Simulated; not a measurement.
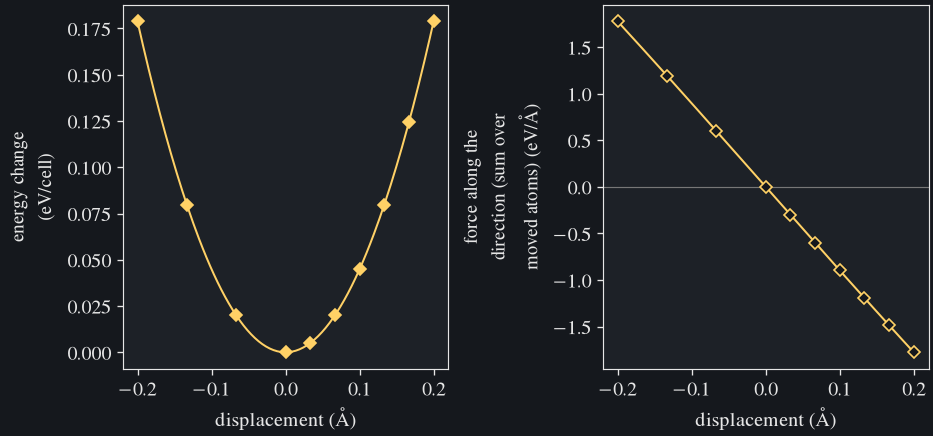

Method: one atom of a crystal moved along a line, all else fixed, by plane-wave density functional theory with PAW datasets, free energies less that of the undisturbed cell; scalar-relativistic. Level: PBE, no spin polarisation.

- wave cutoff: 420 eV
- k mesh: 6×6×6
- occupations: Gaussian
- smearing width: 0.05 eV
- k shift: (0, 0, 0) (mesh steps)
- start: as given
- moved atom: 5
- direction: (0, 1, 0) (Cartesian unit vector)

The given structure:
```yaml
crystal:
  lattice:
    - [5.40930, 0.00000, 0.00000]
    - [0.00000, -5.40930, 0.00000]
    - [0.00000, 0.00000, -5.40930]
  atoms:
    - { symbol: Zn, position: [0.00000, 0.50000, 0.50000] }
    - { symbol: Zn, position: [0.50000, 0.00000, 0.50000] }
    - { symbol: Zn, position: [0.50000, 0.50000, 0.00000] }
    - { symbol: Zn, position: [0.00000, 0.00000, 0.00000] }
    - { symbol: S, position: [0.75000, 0.75000, 0.75000] }
    - { symbol: S, position: [0.25000, 0.25000, 0.75000] }
    - { symbol: S, position: [0.25000, 0.75000, 0.25000] }
    - { symbol: S, position: [0.75000, 0.25000, 0.25000] }
```

Energy change and force along the direction (sum over moved atoms) against displacement for ZnS, space group F-43m (No. 216).

The points at displacement −0.1333, 0.0667 and 0.2 follow from computed ones by symmetry.

The energy rises on both sides of the starting structure, which is therefore the lowest of these points. The energy change is 0.1788 eV/cell at displacement −0.2000 Å and 0.1788 eV/cell at 0.2000 Å; the lowest computed point is at displacement 0.0000 Å (0.0000 eV/cell), in a single well. The force along the direction (sum over moved atoms) falls from 1.78 eV/Å at displacement −0.2000 Å to −1.78 eV/Å at 0.2000 Å, and changes sign near 0.000 Å. The harmonic force constant k (E = k x²/2 near the start) is 9 eV/Å².

Keep in mind: reference crystal is not relaxed.

Run times: 7 of the runs behind this (PBE single point; inputs of 8 atoms) needed 7.2 to 31 s of wall time each (median 22 s), on 1 to 2 threads of Arm Neoverse V2 or Intel Xeon 6975P-C (Granite Rapids). Launch command of the longest: `dft run input.yaml --threads 2 --pin off --max-ram 5120MiB --backend cpu --events-out ev --progress --plain --runs-dir out`. The hosts were shared, and the program was a development build.
